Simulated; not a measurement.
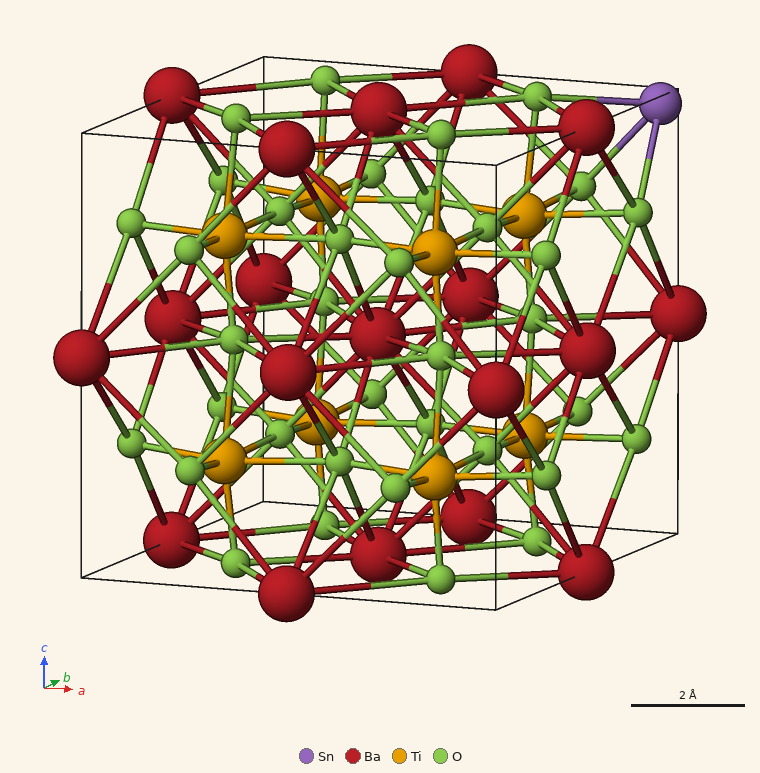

Figure 1. The structure (ball-and-stick view of the cell of the calculation, seen slightly off an axis). An atom can appear more than once, as a periodic image.

# Ba₇Ti₈SnO₂₄ (charge −1): single-point calculation (part 1 of 2)

- system: Ba₇Ti₈SnO₂₄ (defect cell, 40 atoms in the cell, total charge −1)
- method: DFT PBE, scalar-relativistic, plane waves, PAW, spin-polarised

The structure derives from an entry of the Crystallography Open Database.

## Log
```
Engine: dft, aarch64-unknown-linux-gnu
Pseudopotentials: kind: paw
Pseudopotential: Sn, paw, valence charge 14, recommended cutoff 420 eV (normal), Sn.paw
Pseudopotential: Ba, paw, valence charge 10, recommended cutoff 420 eV (normal), Ba.paw
Pseudopotential: Ti, paw, valence charge 12, recommended cutoff 420 eV (normal), Ti.paw
Pseudopotential: O, paw, valence charge 6, recommended cutoff 420 eV (normal), O.paw
Functional definition: PBE
  parameter kappa = 0.804
  parameter beta = 0.06672455060314922
  exchange = pbe_x(kappa = kappa, mu = beta*pi^2/3)
  correlation = pbe_c(beta = beta)
Crystal: 40 atoms, lattice volume = 513.608 Å³
Basis set: ecut = 420 eV, 9993 PW (Γ), exchange–correlation on 108×108×108 points (8 copies of the dense FFT grid, shifted against one another)
Bands: 204, of which v1, the nominal top of the filled ones, is band 163 counted from 1 (162 counted from 0)
Symmetry: 1 space group operations
Space group: P1 (ITA 1), of the structure as read, at distance tolerance 8.0e-5 Å
Magnetic group: BNS 1.1 (UNI 1), of the structure as read, at distance tolerance 8.0e-5 Å
k-points: 14 of 27 (time reversal used)
Non-local potential: Sn, projectors of the file, l = 0: 2, l = 1: 2, l = 2: 2, l = 3: 2
Non-local potential: Ba, projectors of the file, l = 0: 3, l = 1: 2, l = 2: 2, l = 3: 2
Non-local potential: Ti, projectors of the file, l = 0: 3, l = 1: 2, l = 2: 3, l = 3: 1
Non-local potential: O, projectors of the file, l = 0: 2, l = 1: 2, l = 2: 1
PAW form: soft (Blöchl's): semilocal exchange-correlation on the pseudo side does not see the compensation charge
PAW one-centre angular grid: Sn, 590 points (default); XC on 64 Gauss nodes
PAW one-centre angular grid: Ba, 194 points (default); XC on 64 Gauss nodes
PAW one-centre angular grid: Ti, 590 points (default); XC on 64 Gauss nodes
PAW one-centre angular grid: O, 110 points (default); XC on 64 Gauss nodes
Initial density: superposition of atomic densities (chi_scale 0.1, normalization cell, long waves kept (reshape's long-wave potential 0.13 eV rms))
Starting moments: Σ|m| = 2.6 μB on 13 of 40 sites
Initial wavefunctions: pseudopotential atomic-orbital guess
Functional: x = pbe(κ = 0.804, μ = 0.2195149727645171), c = pbe(β = 0.06672455060314922)
SCF iter   1: F=—  HF=-81326.525315 eV  |F-HF|=—  |Δ(HF+E_count)|=         —  Δρ=3.86e-2 (↑3.86e-2 ↓2.79e-2)  dr2=4.03e1  dr2_m=3.09e-1  M=0.051 μB ∫|m|=0.456 μB  β_m=0.30  ethr=3.10e-3  ⟨swp⟩=6.6  Hψ=25103  notcnv=0  defer=75
Mixer restart at iter 1: flushing history
preconditioner: auto → Kerker (q_TF=auto, 2.528 Å⁻¹)  [metal: Δε(μ)=0.044 eV  Ē_g=11.698 eV  σ=0.050 eV  W_gap=0.40  n_scr=146 (ndim 8)  ℏωp=25.8 eV  f_vac=0.000  D(μ)=8.59/eV (n_scr^D=32)]
spin=Collinear: Kerker preconditioning applied to the charge; magnetization (m = ρ↑ − ρ↓) channel mixes plain (no charge-response kernel on spin).
SCF iter   2: F=—  HF=-81322.561545 eV  |F-HF|=—  |Δ(HF+E_count)|=    3.96e0  Δρ=2.12e-2 (↑2.12e-2 ↓1.72e-2)  dr2=1.96e1  dr2_m=1.74e-1  M=0.031 μB ∫|m|=0.324 μB  β_m=0.47  ethr=3.10e-3  ⟨swp⟩=2.0  Hψ=7823  notcnv=0  defer=972
SCF iter   3: F=—  HF=-81331.894106 eV  |F-HF|=—  |Δ(HF+E_count)|=    9.33e0  Δρ=1.16e-2 (↑1.02e-2 ↓1.16e-2)  dr2=7.16e0  dr2_m=2.79e-2  M=0.005 μB ∫|m|=0.154 μB  β_m=0.73  ethr=3.10e-3  ⟨swp⟩=4.0  Hψ=9699  notcnv=0  defer=972
SCF iter   4: F=—  HF=-81334.382308 eV  |F-HF|=—  |Δ(HF+E_count)|=    2.49e0  Δρ=7.79e-3 (↑7.60e-3 ↓7.79e-3)  dr2=2.07e0  dr2_m=3.68e-4  M=-0.013 μB ∫|m|=0.022 μB  β_m=0.67  ethr=2.20e-3  ⟨swp⟩=3.1  Hψ=10380  notcnv=0  defer=972
SCF iter   5: F=—  HF=-81334.149052 eV  |F-HF|=—  |Δ(HF+E_count)|=   2.33e-1  Δρ=4.77e-3 (↑4.38e-3 ↓4.77e-3)  dr2=8.01e-1  dr2_m=1.10e-3  M=-0.010 μB ∫|m|=0.023 μB  β_m=0.73  ethr=6.36e-4  ⟨swp⟩=3.1  Hψ=10539  notcnv=0  defer=966
SCF iter   6: F=—  HF=-81334.391503 eV  |F-HF|=—  |Δ(HF+E_count)|=   2.42e-1  Δρ=2.66e-3 (↑2.44e-3 ↓2.66e-3)  dr2=2.67e-1  dr2_m=4.04e-4  M=-0.005 μB ∫|m|=0.019 μB  β_m=0.75  ethr=2.47e-4  ⟨swp⟩=3.8  Hψ=10909  notcnv=0  defer=960
SCF iter   7: F=—  HF=-81334.426927 eV  |F-HF|=—  |Δ(HF+E_count)|=   3.54e-2  Δρ=1.33e-3 (↑1.23e-3 ↓1.33e-3)  dr2=1.06e-1  dr2_m=1.14e-4  M=-0.002 μB ∫|m|=0.012 μB  β_m=0.86  ethr=8.21e-5  ⟨swp⟩=2.0  Hψ=8156  notcnv=0  defer=960
SCF iter   8: F=—  HF=-81334.418103 eV  |F-HF|=—  |Δ(HF+E_count)|=   8.82e-3  Δρ=8.35e-4 (↑8.18e-4 ↓8.35e-4)  dr2=2.02e-2  dr2_m=5.19e-6  M=0.000 μB ∫|m|=0.003 μB  β_m=0.84  ethr=3.26e-5  ⟨swp⟩=2.0  Hψ=7871  notcnv=0  defer=960
SCF iter   9: F=—  HF=-81334.416278 eV  |F-HF|=—  |Δ(HF+E_count)|=   1.83e-3  Δρ=5.23e-4 (↑5.20e-4 ↓5.23e-4)  dr2=9.69e-3  dr2_m=8.09e-7  M=0.000 μB ∫|m|=0.002 μB  β_m=0.75  ethr=6.22e-6  ⟨swp⟩=2.0  Hψ=11037  notcnv=0  defer=960
SCF iter  10: F=—  HF=-81334.414991 eV  |F-HF|=—  |Δ(HF+E_count)|=   1.29e-3  Δρ=1.78e-4 (↑1.78e-4 ↓1.78e-4)  dr2=1.72e-3  dr2_m=5.48e-8  M=0.000 μB ∫|m|=0.001 μB  β_m=0.81  ethr=2.98e-6  ⟨swp⟩=2.0  Hψ=8483  notcnv=0  defer=960
SCF iter  11: F=—  HF=-81334.414762 eV  |F-HF|=—  |Δ(HF+E_count)|=   2.28e-4  Δρ=1.32e-4 (↑1.31e-4 ↓1.32e-4)  dr2=6.12e-4  dr2_m=1.47e-8  M=0.000 μB ∫|m|=0.001 μB  β_m=0.77  ethr=5.30e-7  ⟨swp⟩=2.0  Hψ=7687  notcnv=0  defer=960
SCF iter  12: F=—  HF=-81334.414713 eV  |F-HF|=—  |Δ(HF+E_count)|=   4.97e-5  Δρ=6.88e-5 (↑6.88e-5 ↓6.84e-5)  dr2=2.18e-4  dr2_m=8.13e-9  M=0.000 μB ∫|m|=0.000 μB  β_m=0.75  ethr=1.88e-7  ⟨swp⟩=2.0  Hψ=9907  notcnv=0  defer=960
SCF iter  13: F=—  HF=-81334.414678 eV  |F-HF|=—  |Δ(HF+E_count)|=   3.46e-5  Δρ=3.45e-5 (↑3.41e-5 ↓3.45e-5)  dr2=6.90e-5  dr2_m=2.60e-9  M=0.000 μB ∫|m|=0.000 μB  β_m=0.78  ethr=6.72e-8  ⟨swp⟩=2.0  Hψ=9811  notcnv=0  defer=960
SCF iter  14: F=—  HF=-81334.418476 eV  |F-HF|=—  |Δ(HF+E_count)|=   3.80e-3  Δρ=2.90e-5 (↑2.90e-5 ↓2.89e-5)  dr2=2.45e-5  dr2_m=1.14e-9  M=-0.000 μB ∫|m|=0.000 μB  β_m=0.73  ethr=2.12e-8  ⟨swp⟩=2.0  Hψ=10274  notcnv=0  defer=960
SCF iter  15: F=—  HF=-81334.418473 eV  |F-HF|=—  |Δ(HF+E_count)|=   2.79e-6  Δρ=1.39e-5 (↑1.39e-5 ↓1.38e-5)  dr2=5.23e-6  dr2_m=6.50e-10  M=-0.000 μB ∫|m|=0.000 μB  β_m=0.82  ethr=7.52e-9  ⟨swp⟩=2.0  Hψ=10268  notcnv=0  defer=960
SCF iter  16: F=—  HF=-81334.418474 eV  |F-HF|=—  |Δ(HF+E_count)|=   6.59e-7  Δρ=7.45e-6 (↑7.45e-6 ↓7.41e-6)  dr2=1.82e-6  dr2_m=1.66e-10  M=-0.000 μB ∫|m|=0.000 μB  β_m=0.73  ethr=1.61e-9  ⟨swp⟩=2.0  Hψ=10242  notcnv=0  defer=960
SCF iter  17: F=—  HF=-81334.418474 eV  |F-HF|=—  |Δ(HF+E_count)|=   1.20e-7  Δρ=4.40e-6 (↑4.39e-6 ↓4.40e-6)  dr2=4.51e-7  dr2_m=1.28e-10  M=-0.000 μB ∫|m|=0.000 μB  β_m=0.63  ethr=5.59e-10  ⟨swp⟩=2.0  Hψ=10258  notcnv=0  defer=960
SCF iter  18: F=-81334.418474 eV  HF=-81334.418474 eV  |F-HF|=1.69e-8  |Δ(HF+E_count)|=   2.85e-8  Δρ=1.56e-6 (↑1.56e-6 ↓1.50e-6)  dr2=5.96e-8  dr2_m=5.11e-11  M=-0.000 μB ∫|m|=0.000 μB  ethr=3.08e-11  ⟨swp⟩=13.8  Hψ=37390  notcnv=0
SCF 1 converged in 18 iterations: F = -81334.418474 eV  dr2 = 5.96e-8
  greatest PAW one-centre occupation: 0.999 electrons in one spin orbital (limit 2), on the Ti atom at site 14 (counted from 0), in its partial waves of l = 0
```

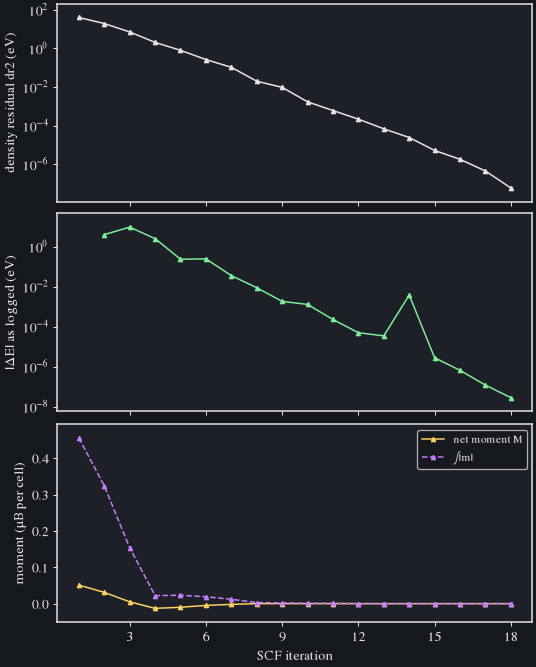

Figure 2. Convergence of the self-consistent field: density residual dr2, size of the energy change and magnetic moment against the SCF iteration. The residual falls at every step. The net moment stays at 0.0 μB per cell, and ∫|m| falls to zero.

```
WARN: the starting moments were not kept: the SCF closed with an absolute magnetisation of 2.8e-5 μB, where they sum to 2.6 μB in size (13 sites). That is at most 0.1 of that sum. Measured as dr2_m measures the in/out step, that magnetisation stands 3.1e-11 eV from none, at or under the dr2_threshold of 1.0e-7 eV: it is no larger than a step whose dr2_m would equal this threshold. The system may hold no moment; this SCF shows only that its start led to no more than that. To try another start: raise the starting moments (crystal.atoms[].spin, magnetization.per_species, magnetization.initial_magnetization, or on a non-collinear deck that types none of these the spinor_matrix: blocks that start its atoms; where the total moment is fixed, keep their sum and leave initial_magnetization as it is; typed ones take the place of any that the run laid by itself, positive ones on a crystal's lanthanoids without a Hubbard term where scf.initial_density.shell_occupations: [] is typed) or, if the notice of its spin-set hold's release reads "site moments contracting" or "site moments show no strong build", lengthen the hold (scf.mixing.spin_hold: { on: { confirm: 4 } }). Each may lead to a state that holds a moment. A second SCF, from the converged charge density, with the starting moments and any scf.initial_density.shell_occupations laid on it anew, would have followed, and was not run: the deck does not ask for one (magnetization.retry_lost_moments is false, the default). To let it run, set magnetization.retry_lost_moments: true and run the deck again, where that key's refused combinations let it; where memory then withholds it, that run's warning says so.
SCF converged after 18 iterations
Magnetization: -0.0000 μB (162.5000 up, 162.5000 down)
Absolute magnetization: 0.0000 μB (∫|ρ↑−ρ↓|, with the PAW one-centre terms)
Spin contamination: 0.0000 ħ² per cell (⟨S²⟩ above its minimum at these occupations)
Per-site moments (μB) at R_I (Å): [(4.237653590620758e-8, 0.9742531071916681), (6.907729195612192e-9, 1.1344066718582995), (7.71339797476179e-9, 1.1341143343852242), (-3.6401598714430414e-9, 1.1184054165768704), (6.510987470461358e-9, 1.1341369403199255), (-4.353416062414619e-9, 1.1183744339565538), (-3.691688185366121e-9, 1.1183087769307418), (-1.4177157851191028e-8, 1.1276686273642842), (-1.8593603676296492e-6, 0.770155295221302), (-1.400389405197354e-6, 0.7683086422412853), (-1.3899504573511616e-6, 0.7683879292379472), (-1.2563754564346565e-6, 0.7701343987748087), (-1.3770660141587343e-6, 0.7683374711045788), (-1.2402768493998696e-6, 0.7701705518928674), (-1.2267955697741102e-6, 0.770069149210446), (-8.862554456035323e-7, 0.7724167461339174), (-3.72770516649449e-7, 0.7702618800900569), (2.1639423151549318e-7, 0.781279740331508), (-4.4299595067184457e-7, 0.7684385070816151), (2.714446606596326e-7, 0.7702555581189551), (-4.3588091800614396e-7, 0.7684354699564272), (2.6871476526015527e-7, 0.7702582726481131), (-4.095371120628815e-7, 0.7982435028334716), (3.4523510720923876e-7, 0.7727512977434378), (-3.726066815476392e-7, 0.7702064067589512), (-4.379850964520952e-7, 0.7683086422412853), (-4.5478819497223874e-7, 0.7683879292379472), (-4.030607821536608e-7, 0.7978078127645836), (2.1148215553570958e-7, 0.7811173287513513), (2.729136748891602e-7, 0.7701705518928674), (2.7029007937751e-7, 0.770146850141455), (3.438792838251902e-7, 0.7724167461339174), (-3.692674081031293e-7, 0.770155295221302), (-4.3533881388789854e-7, 0.7683130873770614), (2.0530883528540723e-7, 0.7810532475998083), (2.724103541507874e-7, 0.7701343987748087), (-4.345316490505349e-7, 0.7683374711045788), (-4.0545122817951844e-7, 0.7978171680961921), (2.699126916851908e-7, 0.770069149210446), (3.4628387517136263e-7, 0.7724224077830285)]
Free energy (F): -81334.418474 eV
Harris-Foulkes:  -81334.418474 eV  (|F-HF|=1.69e-8)
Internal energy: -81334.408154 eV  (E = F + TS)
E sigma→0 (E₀):  -81334.413314 eV
Entropy (-TS):   -0.010320 eV (-0.258 meV/atom)
Fermi energy:    12.835222 eV
--- Per-component energies (eV) ---
  E_band       = -1204.888670
  E_kinetic    = 7806.178298
  E_local      = -17584.117168  (includes V_loc(G=0)·N_el)
  E_nonlocal   = 1548.665242
  E_hartree    = 7080.971408
  E_xc         = -4157.000388
  E_vxc        = -4343.005030  (∫ρ·V_xc dr)
  E_paw        = -52870.216798  (= ΣΔE_a)
  E_vpaw       = -2794.614618  (= ΣTr[D̂ρ^β])
  E_aug_tail   = 0.058935  (compensation charges beyond the density's cutoff)
  E_ewald      = -23158.947683
  E_smearing   = -0.010320  (= −TS)
  E_closure    = -0.000000  (closes the sum)
  E_deformation_potential = -21.142972  (in the stress; not in F)
  Σ components = -81334.418474   (vs F -81334.418474, Δ=0.00e0)
--- Forces (eV/Å), atoms counted from 1 ---
  atom   1  Sn    -0.00037444     0.00097508    -0.13536607
  atom   2  Ba     0.00027540    -0.02630544    -0.01732057
  atom   3  Ba    -0.02205112     0.01398254    -0.01576673
  atom   4  Ba    -0.03166898    -0.01822564     0.00409435
  atom   5  Ba     0.02284902     0.01283010    -0.01630967
  atom   6  Ba     0.03207009    -0.01734966     0.00441913
  atom   7  Ba    -0.00002675     0.03562440     0.00529501
  atom   8  Ba    -0.00002358     0.00128041     0.04146131
  atom   9  Ti    -0.00018326    -0.00020853     0.44336206
  atom  10  Ti    -0.00000851     0.06831437     0.55815672
  atom  11  Ti     0.05851672    -0.03219879     0.55786131
  atom  12  Ti     0.00753666     0.00427773     0.62944398
  atom  13  Ti    -0.05872671    -0.03256937     0.55777789
  atom  14  Ti    -0.00745025     0.00377037     0.62892614
  atom  15  Ti    -0.00198515    -0.00697673     0.62802296
  atom  16  Ti     0.00044799     0.00289252     0.59997760
  atom  17  O     -0.00021088     0.10614577    -0.12243011
  atom  18  O     -0.00025990     0.16416997    -0.16708906
  atom  19  O     -0.01688068     0.11265435    -0.17574678
  atom  20  O     -0.02480557     0.20346152    -0.23882886
  atom  21  O      0.01631452     0.11266667    -0.17530397
  atom  22  O      0.02522133     0.20209702    -0.23996894
  atom  23  O      0.00016726     0.12118373    -0.15483222
  atom  24  O      0.00011630     0.16722635    -0.21702747
  atom  25  O     -0.09163253    -0.05280182    -0.12099811
  atom  26  O     -0.08931725    -0.07044895    -0.17481874
  atom  27  O     -0.10695124    -0.04333735    -0.17466557
  atom  28  O     -0.10656558    -0.06110859    -0.15590022
  atom  29  O     -0.14282619    -0.08303819    -0.16798107
  atom  30  O     -0.16369545    -0.12337507    -0.24020315
  atom  31  O     -0.18932092    -0.08034468    -0.23811252
  atom  32  O     -0.14862252    -0.08557178    -0.21885571
  atom  33  O      0.09222397    -0.05330703    -0.12131390
  atom  34  O      0.08947000    -0.07023074    -0.17405076
  atom  35  O      0.14345651    -0.08319894    -0.16906739
  atom  36  O      0.16420975    -0.12335279    -0.23996758
  atom  37  O      0.10677897    -0.04258548    -0.17397387
  atom  38  O      0.10606630    -0.06083974    -0.15517949
  atom  39  O      0.18946863    -0.08067198    -0.23853981
  atom  40  O      0.14839493    -0.08550663    -0.21925838
  max |Σ_I F_I| component: 7.82e-5 eV/Å
--- Band table (eV; the first three rows and the last of 28) ---
  k-point 0 ↑: bands = ["-45.9430", "-45.9058", "-45.9056", "-45.9056", "-45.8981", "-45.8684", "-45.8684", "-45.8683", "-22.2815", "-22.2660", "-22.2656", "-22.2370", "-22.2367", "-22.2358", "-22.2282", "-22.2280", "-22.2273", "-22.2216", "-22.2214", "-22.2030", "-22.1920", "-22.1899", "-22.1897", "-22.1711", "-22.1710", "-22.1689", "-22.1681", "-22.1659", "-22.1659", "-22.1505", "-22.1502", "-22.1458", "-14.6457", "-14.5430", "-14.5428", "-14.5003", "-14.4567", "-14.4566", "-14.4123", "-9.5785",
      "-9.5784", "-9.5319", "-9.5316", "-9.5046", "-7.0534", "-6.8995", "-6.8992", "-6.7260", "-6.3520", "-6.3493", "-6.3491", "-6.1348", "-6.0658", "-6.0656", "-6.0336", "-6.0335", "-5.9891", "-5.9590", "-5.9589", "-5.9502", "-5.9110", "-5.9107", "-5.7974", "-5.7849", "-5.7847", "-5.7554", "-5.7281", "-5.7278", "-0.4584", "-0.4583", "-0.4502", "0.1001", "0.1001", "0.1207", "0.1499", "0.1500", "0.1511", "0.2300", "0.2327", "0.2329",
      "0.3199", "0.3202", "0.3202", "0.4465", "0.4465", "0.4476", "0.5612", "0.5681", "0.5682", "4.1948", "5.7393", "5.9366", "5.9820", "5.9823", "6.1493", "6.1495", "6.2475", "6.2479", "6.2855", "6.4936", "6.4937", "6.5083", "6.5815", "6.5819", "6.8672", "7.0295", "7.0307", "7.1951", "7.3712", "7.3716", "7.4316", "7.4382", "7.4417", "7.4420", "7.4440", "7.4443", "7.4454", "7.6715", "7.6721", "7.6866",
      "7.8908", "7.8909", "7.9128", "8.0107", "8.0108", "8.0555", "8.0555", "8.1054", "8.1883", "8.3258", "8.3261", "8.3451", "8.4498", "8.4505", "8.5252", "8.5254", "8.5555", "8.7393", "8.7394", "8.9271", "8.9876", "8.9880", "8.9934", "9.1497", "9.1905", "9.1915", "9.2063", "9.2063", "9.2696", "9.2955", "9.3048", "9.3054", "9.5570", "9.6784", "9.6786", "9.9441", "9.9443", "9.9971", "10.1007", "10.1010",
      "10.1047", "10.2593", "12.6910", "12.6924", "12.8202", "12.8209", "12.8292", "12.9973", "13.9794", "13.9800", "14.0120", "14.0868", "14.1084", "14.1089", "14.1092", "14.1348", "14.1354", "14.1792", "14.1812", "14.1814", "14.4390", "14.4835", "14.4837", "14.5431", "14.6270", "14.6271", "14.7555", "14.7562", "14.7881", "14.8603", "14.8606", "15.2668", "15.2939", "15.2948", "15.3700", "15.3709", "15.9470", "15.9471", "16.0934", "16.4512",
      "16.4515", "16.8133", "16.8900", "16.8908"]
```

Run time: the run behind this (40 atoms in its input) took 6.9 min of wall time on 4 threads of Arm Neoverse V2, with a peak memory of 3.6 GiB. The command was `dft run input.yaml --threads 4 --pin off --max-ram 10240MiB --backend cpu --events-out ev --progress --plain --runs-dir out`. The host was shared, and the program was a development build.
